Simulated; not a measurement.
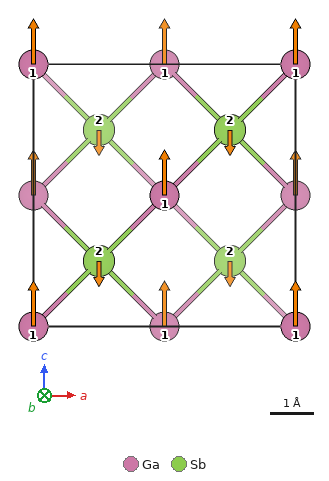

Energy scan for a crystal of GaSb (F-43m), in which a normal mode at the zone centre (one arbitrary combination within a set of 3 degenerate modes) is frozen in with the cell fixed, the amplitude being the largest displacement of an atom. The picture shows the reference cell. The orange arrows give the direction of positive displacement. A ball-and-stick model of the conventional cell (4 times the calculation's cell), seen along the b axis. Lengths and directions refer to the drawn axes.

All numbers below come from an electronic-structure code, DFT PBE, scalar-relativistic, plane waves, PAW. Set-up: plane-wave cutoff 420 eV; k-point mesh 16 × 16 × 16; occupations gaussian; smearing width 0.15 eV; no spin polarisation. Energies (free energies at the smearing named) are counted from the relaxed crystal.

```
CELL_PARAMETERS angstrom
0.00000 3.10692 3.10692
3.10692 0.00000 3.10692
3.10692 3.10692 0.00000
ATOMIC_POSITIONS crystal
Ga 0.00000 0.00000 0.00000
Sb 0.75000 0.75000 0.75000
```

Q: Predict the energy profile (the amplitude: −0.3000, −0.2250, −0.1500, −0.0750, 0.0000, 0.0375, 0.0750, 0.1125, 0.1500, 0.1875, 0.2250, 0.2625, 0.3000 Å).

A:
```tsv
largest displacement (Å)	E − E(ref) (meV/cell)
−0.3000	730
−0.2250	427
−0.1500	195
−0.0750	50
0.0000	0
0.0375	12
0.0750	50
0.1125	111
0.1500	195
0.1875	301
0.2250	427
0.2625	571
0.3000	730
```

Points that are alike by symmetry were computed once.

The harmonic wavenumber of the mode is 210 cm⁻¹, a stable vibration. The lowest computed point lies at the amplitude 0.00 Å (0 meV/cell). The well is symmetric. At the highest point the shortest interatomic distance is 2.45 Å, against 2.69 Å in the reference.

The computed profile (hollow markers are points alike by symmetry):

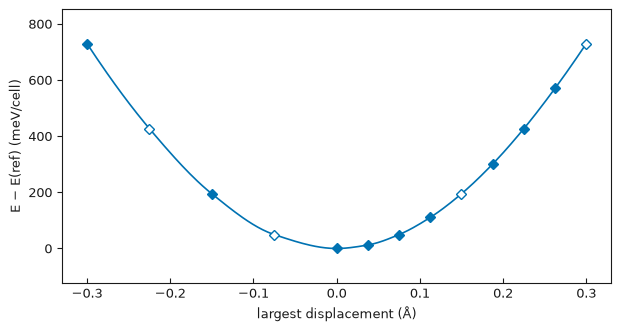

Wall times, where recorded: PBE single point (9 runs, 2 atoms), 7.8 to 94 s each on 1 to 2 threads; PBE phonon run, 2.2 min on 2 threads. They ran on Intel Xeon 6975P-C (Granite Rapids) or Intel Xeon at 2.5 GHz (Skylake/Cascade Lake). Launch command of the longest: `dft run input.yaml --threads 2 --pin off --max-ram 5120MiB --backend cpu --events-out ev --progress --plain --runs-dir out`. Each time covers all that its run computed. The hosts were shared, so the times are rough. The program was a development build.
